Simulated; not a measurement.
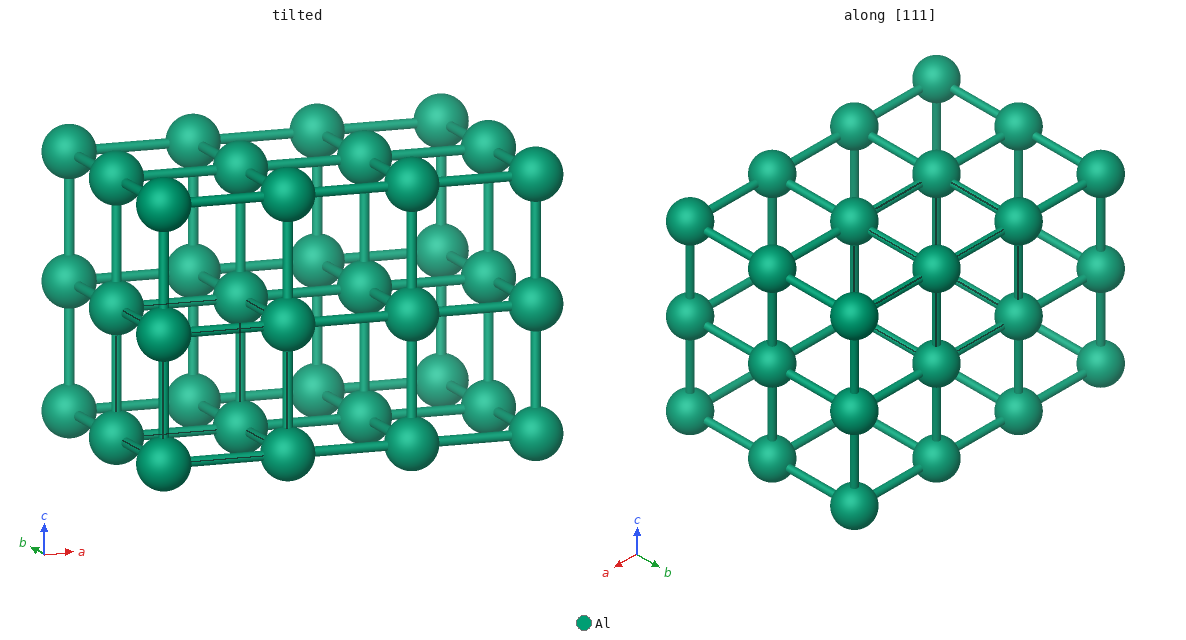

This ball-and-stick model is shown slightly off an axis and along [111]. Shown are 3×2×2 repeats of the conventional unit cell, one of them outlined in solid lines. Cell: a = 2.568 Å, b = 2.568 Å, c = 2.568 Å, α = 90.00°, β = 90.00°, γ = 90.00°.

State composition, symmetry and coordination.

- The element is aluminium.
- Symmetry: Pm-3m (No. 221), primitive cubic lattice.
- This arrangement goes by the name simple cubic (α-Po type).
- The cell holds one atom.
- Each Al is bonded to six Al in an octahedral arrangement at about 2.6 Å.
- The bonds build a three-dimensional framework.

Its origin is a structure listed in the Materials Project. The cell was then strained or its atoms displaced on purpose. It was run through an electronic-structure code as a DFT input.

At this level of theory the cell isn't at rest (compressed, at 14 GPa), so its distances can differ from those at equilibrium, the more so the softer the solid.

The PBE single point behind this took 4.5 s of wall time on one thread of Intel Xeon Platinum 8259CL (Skylake/Cascade Lake), with a peak memory of 0.42 GiB. The host was shared, and the program was a development build.
